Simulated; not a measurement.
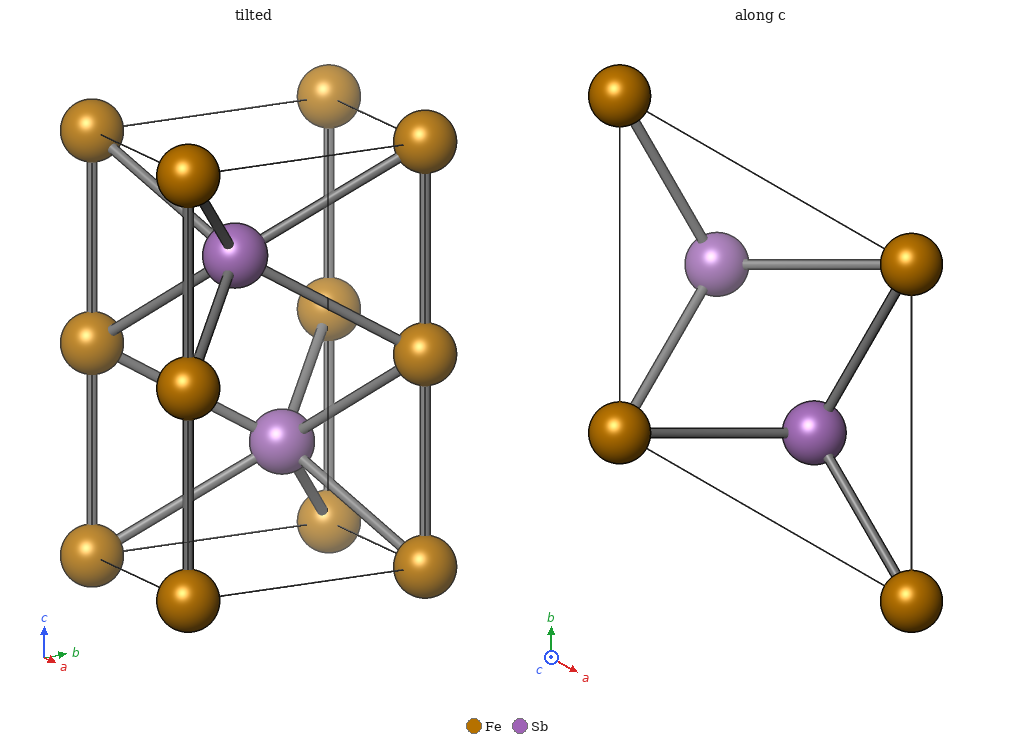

Structure drawing (ball-and-stick), viewed slightly off an axis and along the c axis. The frame is the conventional unit cell; atoms at its boundary are shown with their periodic copies. Cell: a = 3.95 Å, b = 3.95 Å, c = 4.94 Å, α = 90.00°, β = 90.00°, γ = 120.00°.

It goes back to a structure as deposited in the Crystallography Open Database. Earlier steps of the study, as a rule a relaxation of our own, may have changed the cell and positions, so they can lie some per cent off the listed ones. It was run through an electronic-structure code as a DFT input.

Q: In words:

A: The material is FeSb. Its lattice is primitive hexagonal, its space group P6_3/mmc (No. 194). Prototype: nickel arsenide (NiAs) type. One cell contains 2 Fe, 2 Sb, 4 atoms in all. The neighbours of Fe are six Sb and two Fe in a distorted cubic arrangement (about 2.6 Å to Sb, 2.5 Å to Fe). Sb is linked to six Fe at about 2.6 Å. The bonds build a three-dimensional framework.

Calculation details: unnamed code, DFT PBEsol, scalar-relativistic, plane waves, PAW; a cutoff energy of 420 eV, the zone sampled with 12×12×8 points, Gaussian smearing of 0.1 eV, collinear spins.

Q: Which atoms carry magnetic moments in this run, and how do they order?

A: The state reached is ferromagnetic. Sizes: Fe 1.2 μB; net moment 2.2 μB in the run's cell of 4 atoms.

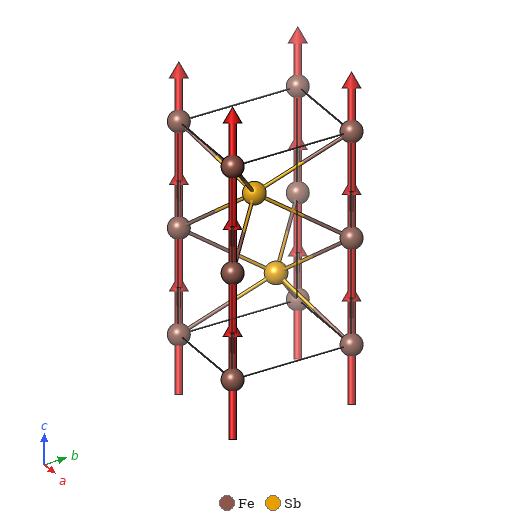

Site moments above 0.25 μB as arrows, small induced ones on non-metal atoms left out (red along the largest or up, blue against, purple across). The run's cell of 4 atoms is drawn.

Q: How large a gap does the method give, if there is one?

A: No gap: in this calculation bands cross the Fermi level.

Q: What does a Bader analysis give?

A: Fe -0.10 e; Sb +0.10 e.

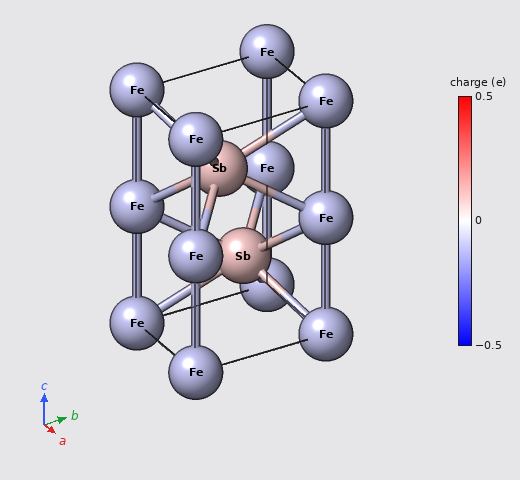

The atoms coloured by those charges. The run's cell of 4 atoms is drawn.

Q: Does this geometry sit at a stationary point of the energy?

A: Yes. All forces vanish to within 0.01 eV/Å. The pressure is 0.0 GPa, close to zero.

Time and hardware: a run of the calculation behind this (4 atoms in its input, 2 SCF iterations) took 4 min on one thread of Intel Xeon at 2.5 GHz (Skylake/Cascade Lake), with a peak memory of 0.84 GiB. Command: `dft run input.yaml --threads 1 --pin off --max-ram 2560MiB --backend cpu --events-out ev --progress --plain --runs-dir out`. The host was shared with other jobs. The program was a development build.
